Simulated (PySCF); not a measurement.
## Energy of Pt along an even scaling of the cell

System: Pt (1 atom in the cell).
Method: Kohn-Sham DFT of a periodic cell in Gaussian orbitals, LDA, DZVP-MOLOPT-SR/GTH-PBE, no spin polarisation (PySCF 2.14.0).

The 7 runs differ only in the geometry, by an even scaling of the cell at fixed fractional positions. The structure derives from an entry of the Crystallography Open Database.

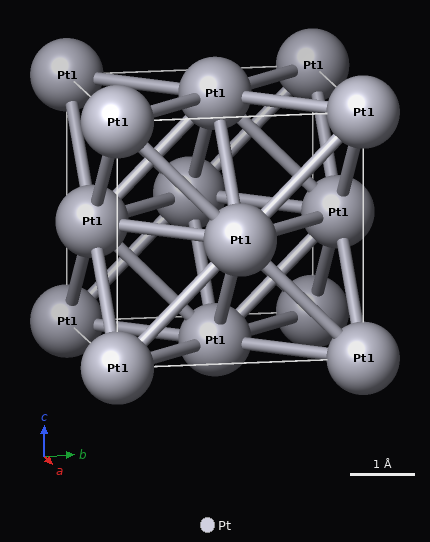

Figure 1. The structure of run 4 (ball-and-stick view of the cell 4 times as large as that of the calculation, set on its symmetry axes, seen slightly off an axis; atoms are numbered from 1 in the order of the input). An atom can appear more than once, as a periodic image.

**The input of run 4**
```python
import json
import numpy as np
from pyscf.pbc import gto, scf, dft, df
from pyscf.pbc.tools import pyscf_ase
from ase.io import read

atoms = read('Pt.xyz')
cell = pyscf_ase.cell_from_ase(atoms)
cell.basis = 'DZVP-MOLOPT-SR-GTH-q18'
cell.pseudo = 'GTH-PBE-q18'
cell.ke_cutoff = 108  # hartree
cell.exp_to_discard = 0.02
cell.precision = 1e-08
cell.max_memory = 5880  # MB
cell.verbose = 4
cell.build()

res = {}
kpts = cell.make_kpts([4, 4, 4])
mf = dft.KRKS(cell, kpts, xc='LDA_X,LDA_C_PW')
mf = mf.multigrid_numint()
mf = mf.smearing(sigma=0.00183747, method='fermi')  # hartree
mf.conv_tol = 1e-07
mf.max_cycle = 60

atoms.calc = pyscf_ase.PySCF(method=mf)
print('ASE energy = %.8f eV' % atoms.get_potential_energy())
mf = atoms.calc.method_scan
res.update(converged=bool(mf.converged), e_tot=mf.e_tot, nelec=cell.nelectron, nao=cell.nao, mesh=list(map(int, cell.mesh)), a=cell.lattice_vectors().tolist(), coords=cell.atom_coords().tolist(),
           mo_energy=[np.real(x).tolist() for x in mf.mo_energy], mo_occ=[np.real(x).tolist() for x in mf.mo_occ])
res.update(e_free=mf.e_free, e_zero=mf.e_zero)
res.update(kpts=cell.get_scaled_kpts(kpts).tolist())
res['parts'] = {k: float(np.real(v)) for k, v in mf.scf_summary.items() if np.isscalar(v)}
json.dump(res, open('results.json', 'w'))
if not mf.converged:
    raise SystemExit('SCF not converged')

print('levels (eV)')
for i, kp in enumerate(res['kpts'][:40]):
    print('k %7.4f %7.4f %7.4f  ' % tuple(kp), ' '.join('%.3f' % (x * 27.211386) for x in res['mo_energy'][i][:14]))

# Mulliken populations
dm, s = np.asarray(mf.make_rdm1()), np.asarray(mf.get_ovlp())
sites = cell.aoslice_by_atom()[:, 2:]
tot = np.einsum('kij,kji->i', dm, s).real / len(kpts)
res['mulliken'] = [cell.atom_charge(i) - tot[a0:a1].sum() for i, (a0, a1) in enumerate(sites)]
print('Mulliken charges', np.round(res['mulliken'], 5))
res['done'] = True
json.dump(res, open('results.json', 'w'))
```

**File Pt.xyz of run 4**
```
1
Lattice="0.0000000000 1.9609000000 1.9609000000 1.9609000000 0.0000000000 1.9609000000 1.9609000000 1.9609000000 0.0000000000" Properties=species:S:1:pos:R:3 pbc="T T T"
Pt     0.0000000000      0.0000000000      0.0000000000
```

Command:
```bash
OMP_NUM_THREADS=4 python -u run.py > log
```

Lattice vectors (Å) and fractional positions of run 4:
```
   0.000000    1.960900    1.960900
   1.960900    0.000000    1.960900
   1.960900    1.960900    0.000000
Pt  0.000000  0.000000  0.000000
```

Run 5 has the same physical settings and fractional positions; its lattice vectors (Å) are:
```
   0.000000    1.973886    1.973886
   1.973886    0.000000    1.973886
   1.973886    1.973886    0.000000
```

**Results, with one run withheld**

```csv
run,volume per atom (Å³),"free energy per atom, from the lowest run given (meV)"
1,14.175,31.18
2,14.477,8.39
3,14.778,0.00
4,15.080,4.32
5,15.381,?
6,15.683,45.21
7,15.985,79.25
```

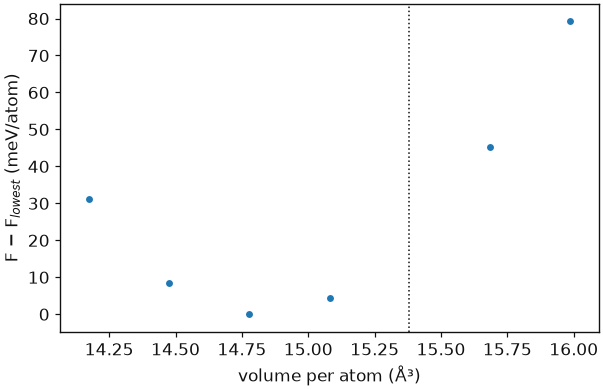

Figure 2. Free energy per atom of the runs given; the dotted line marks run 5.

Estimate the energy of run 5 from the others.

A cubic polynomial in V^(−2/3) (the Birch–Murnaghan form), fitted to the 6 runs given, misses them by at most 0.02 meV per atom. With x = V^(−2/3) − 0.16436 Å⁻², it reads F = 2.2174 − 3373.5 x + 1.2132e+06 x² + 4.6055e+06 x³ (meV per atom). At run 5 it gives 19.81 meV per atom, and the run itself gives 19.84. The fit has its minimum at 14.820 Å³ per atom, where V d²F/dV² gives 325 GPa: the bulk modulus at this level, since symmetry fixes the shape and the positions.

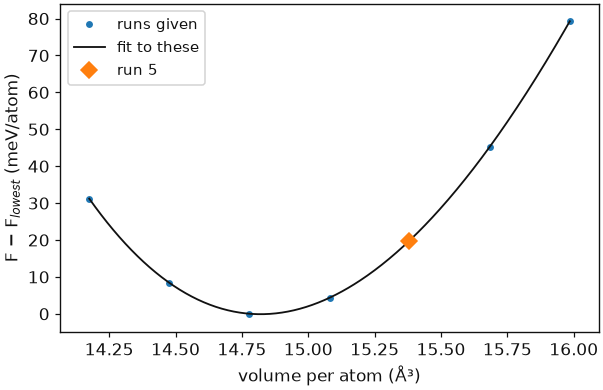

Figure 3. The fit and the withheld run.

**Output, shortened to warnings, some set-up lines, iterations and results (run 5)**
```
[...]
cycle= 1 E= -120.004179105659  delta_E= -2.56  |g|= 2.35  |ddm|= 34.4
cycle= 2 E= -119.983333320755  delta_E= 0.0208  |g|= 2.56  |ddm|=   18
cycle= 3 E= -120.049614982003  delta_E= -0.0663  |g|= 0.191  |ddm|= 10.7
cycle= 4 E= -120.050027631995  delta_E= -0.000413  |g|= 0.00455  |ddm|= 0.72
cycle= 5 E= -120.050027715585  delta_E= -8.36e-08  |g|= 4.61e-05  |ddm|= 0.017
    sigma = 0.00183747  Optimized mu = 0.850450747223  entropy = 0.505807432279
nelec by numeric integration = 18.000000000000025
    Total E(T) = -120.050027725653  Free energy = -120.050957131636  E0 = -120.050492428645
Extra cycle  E= -120.050027725653  delta_E= -1.01e-08  |g|= 5.06e-05  |ddm|= 0.000386
converged SCF energy = -120.050027725653
ASE energy = -3266.72764615 eV
levels (eV)
k  0.0000  0.0000  0.0000   -75.061 -29.759 -29.759 -29.759 12.660 19.151 19.151 19.151 21.341 21.341 43.314 45.972 45.972 45.972
k  0.0000  0.0000  0.2500   -75.049 -29.977 -29.791 -29.791 14.688 18.768 19.535 19.535 21.501 21.501 36.980 46.621 46.699 46.699
k  0.0000  0.0000  0.5000   -75.039 -30.190 -29.822 -29.822 15.606 19.118 19.118 22.224 22.971 22.971 28.537 43.306 43.306 48.769
k  0.0000  0.0000  0.7500   -75.049 -29.977 -29.791 -29.791 14.688 18.768 19.535 19.535 21.501 21.501 36.980 46.621 46.699 46.699
k -0.0000  0.2500  0.0000   -75.049 -29.977 -29.791 -29.791 14.688 18.768 19.535 19.535 21.501 21.501 36.980 46.621 46.699 46.699
k  0.0000  0.2500  0.2500   -75.044 -29.968 -29.841 -29.841 15.397 17.581 19.934 20.783 20.783 22.102 40.362 40.362 42.018 43.210
k  0.0000  0.2500  0.5000   -75.032 -30.119 -29.935 -29.873 16.692 17.859 19.345 20.757 23.095 25.797 30.260 37.107 38.790 44.395
k  0.0000  0.2500  0.7500   -75.037 -30.069 -29.944 -29.823 17.024 18.290 18.719 20.415 21.189 24.693 33.912 35.645 44.090 44.472
k -0.0000  0.5000  0.0000   -75.039 -30.190 -29.822 -29.822 15.606 19.118 19.118 22.224 22.971 22.971 28.537 43.306 43.306 48.769
k -0.0000  0.5000  0.2500   -75.032 -30.119 -29.935 -29.873 16.692 17.859 19.345 20.757 23.095 25.797 30.260 37.107 38.790 44.395
k  0.0000  0.5000  0.5000   -75.028 -30.168 -29.922 -29.922 15.935 16.355 22.966 23.398 23.398 24.414 31.515 34.976 34.976 45.965
k  0.0000  0.5000  0.7500   -75.032 -30.119 -29.935 -29.873 16.692 17.859 19.345 20.757 23.095 25.797 30.260 37.107 38.790 44.395
k -0.0000  0.7500  0.0000   -75.049 -29.977 -29.791 -29.791 14.688 18.768 19.535 19.535 21.501 21.501 36.980 46.621 46.699 46.699
k  0.0000  0.7500  0.2500   -75.037 -30.069 -29.944 -29.823 17.024 18.290 18.719 20.415 21.189 24.693 33.912 35.645 44.090 44.472
k  0.0000  0.7500  0.5000   -75.032 -30.119 -29.935 -29.873 16.692 17.859 19.345 20.757 23.095 25.797 30.260 37.107 38.790 44.395
k  0.0000  0.7500  0.7500   -75.044 -29.968 -29.841 -29.841 15.397 17.581 19.934 20.783 20.783 22.102 40.362 40.362 42.018 43.210
k  0.2500 -0.0000 -0.0000   -75.049 -29.977 -29.791 -29.791 14.688 18.768 19.535 19.535 21.501 21.501 36.980 46.621 46.699 46.699
[...]
```

Notes: Points of doubt noted for this run: coarse mesh. Spin–orbit coupling is left out, which matters for Pt. The k-point mesh is coarse for a cell of this size, so the results may not be converged.

Cost: 7 timed runs behind this took 29 to 42 s of wall time each (median 33 s), on 4 threads of Arm Neoverse V1. The hosts were shared with other jobs.
